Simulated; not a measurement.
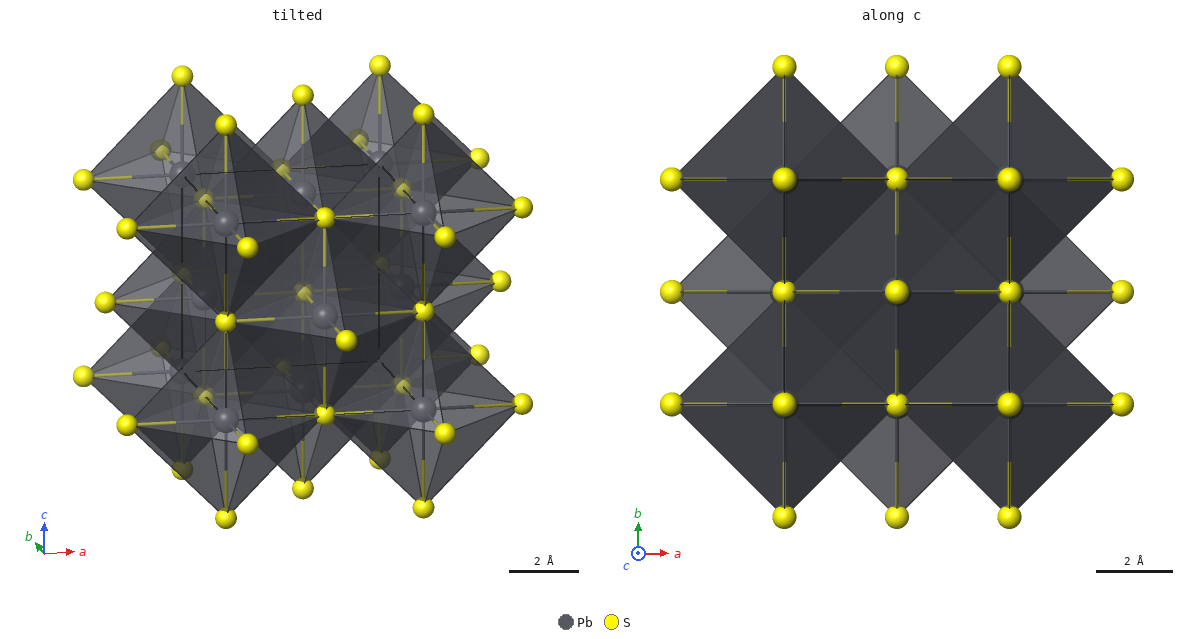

Crystal structure, polyhedral style, seen slightly off an axis and along the c axis. The lines enclose the drawn cell (a repeat of the simulation cell); boundary atoms appear with their images. Some neighbours outside the box are added.

PbS, a = 5.94 Å, b = 5.94 Å, c = 5.95 Å, α = 90.00°, β = 90.05°, γ = 90.00°.

The numbers come from DFT, HSE06, plane waves, PAW, using an energy cutoff of 420 eV, k-points about 0.37 Å⁻¹ apart, no spin polarisation.

Question: What is the band gap, if any?

Answer: A semiconductor at this level, with a gap of 0.82 eV, direct.

Question: What is the pressure at this volume?

Answer: The computed pressure is 0.9 GPa (compressed: it would expand).

The initial geometry was a structure as deposited in the Crystallography Open Database. Earlier steps of the study may have refined or changed the cell and positions. It went into a calculation with the program.

Timing: the HSE06 single point behind this (4 atoms in its input) took 65 s of wall time on 2 threads of Intel Xeon 6975P-C (Granite Rapids), with a peak memory of 2 GiB. The host was shared, and the program was a development build.
